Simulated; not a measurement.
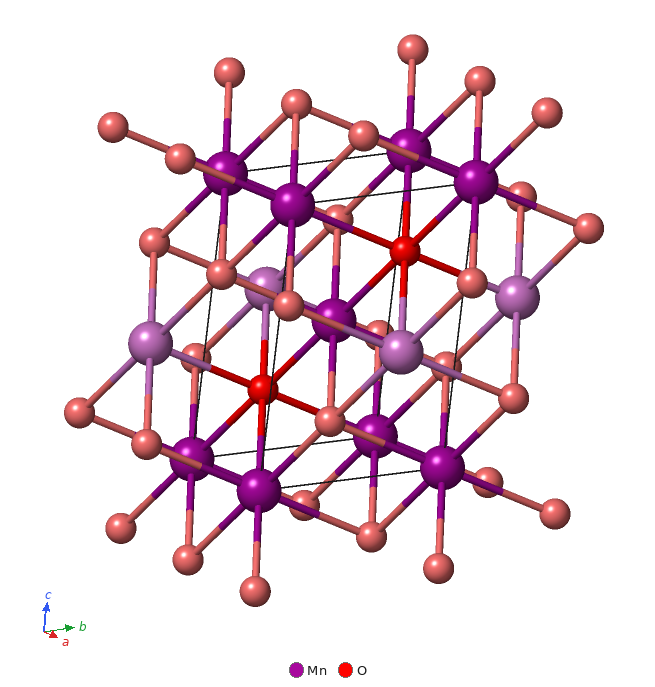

Ball-and-stick model, viewed slightly off an axis. The wireframe shows the unit cell. The bonded neighbours beyond the faces are included, in fainter colours.

MnO, a = 3.210 Å, b = 3.210 Å, c = 5.463 Å, α = 72.92°, β = 72.92°, γ = 60.00°. Strictly the space group is R-3m (No. 166, within 0.01 Å). It is a distorted form of a face-centred cubic structure, space group Fm-3m (No. 225) within 0.25 Å: rock salt (NaCl type). The initial geometry was a structure as deposited in the Crystallography Open Database. Earlier steps of the study, as a rule a relaxation of our own, may have changed the cell and positions, so they can lie some per cent off the listed ones. It was run through an electronic-structure code as a DFT input.

This one geometry was computed with an electronic-structure code (DFT, plane waves, PAW) at six levels of theory: PBE+U (U_eff = 1.00 eV on Mn d), PBE+U (U_eff = 3.90 eV on Mn d), HSE06, PBE+U with spin-orbit coupling (U_eff = 3.90 eV on Mn d), PBE+U (U_eff = 6.00 eV on Mn d) and PBE+U (U_eff = 7.00 eV on Mn d).

> Which level gives the highest pressure at this volume, and what does that say about its equilibrium volume?

Highest: PBE+U (U_eff = 7.00 eV on Mn d) (4.0 GPa), which points to the largest equilibrium volume. Lowest, with the smallest volume: HSE06 (-7.9 GPa). Levels within 0.5 GPa of each other can't be told apart.

> How does the band gap change with the level of theory?

PBE+U (U_eff = 1.00 eV on Mn d): a gap of 1.02 eV on the k-mesh; PBE+U with spin-orbit coupling (U_eff = 3.90 eV on Mn d): a gap of 1.59 eV on the k-mesh; PBE+U (U_eff = 3.90 eV on Mn d): a gap of 1.60 eV, indirect; PBE+U (U_eff = 6.00 eV on Mn d): a gap of 1.83 eV on the k-mesh; PBE+U (U_eff = 7.00 eV on Mn d): a gap of 1.90 eV on the k-mesh; HSE06: a gap of 2.73 eV on the k-mesh.

> Collect the results in a table.

| level | cutoff (eV) | k-mesh of the run's cell | gap (eV) | pressure (GPa) | absolute moment (μB/atom) |
| --- | --- | --- | --- | --- | --- |
| PBE+U (U_eff = 1.00 eV on Mn d) | 420 | 12×12×6 | 1.02 | -4.6 | 2.31 |
| PBE+U (U_eff = 3.90 eV on Mn d) | 420 | 12×12×6 | 1.60 | 0.0 | 2.37 |
| HSE06 | 420 | 6×6×6 | 2.73 | -7.9 | 2.37 |
| PBE+U with spin-orbit coupling (U_eff = 3.90 eV on Mn d) | 420 | 12×12×6 | 1.59 | 0.0 | 2.37 |
| PBE+U (U_eff = 6.00 eV on Mn d) | 420 | 12×12×6 | 1.83 | 2.8 | 2.40 |
| PBE+U (U_eff = 7.00 eV on Mn d) | 420 | 12×12×6 | 1.90 | 4.0 | 2.41 |

Gaps are taken on the k-mesh, the band path or extra points of each run.

Run times: 6 timed runs behind this (inputs of 4 atoms) took 4.8 to 56 s of wall time each (median 14 s), on 4 threads of Arm Neoverse V2. For example: PBE+U single point (3 runs), 4.8 to 6.1 s each; PBE+U single point with spin-orbit coupling, 49 s; HSE06 single point, 56 s. Launch command: `dft run input.yaml --threads 4 --pin off --max-ram 7168MiB --backend cpu --events-out ev --progress --plain --runs-dir out`. This isn't a like-for-like benchmark. The hosts were shared, and the program was a development build.
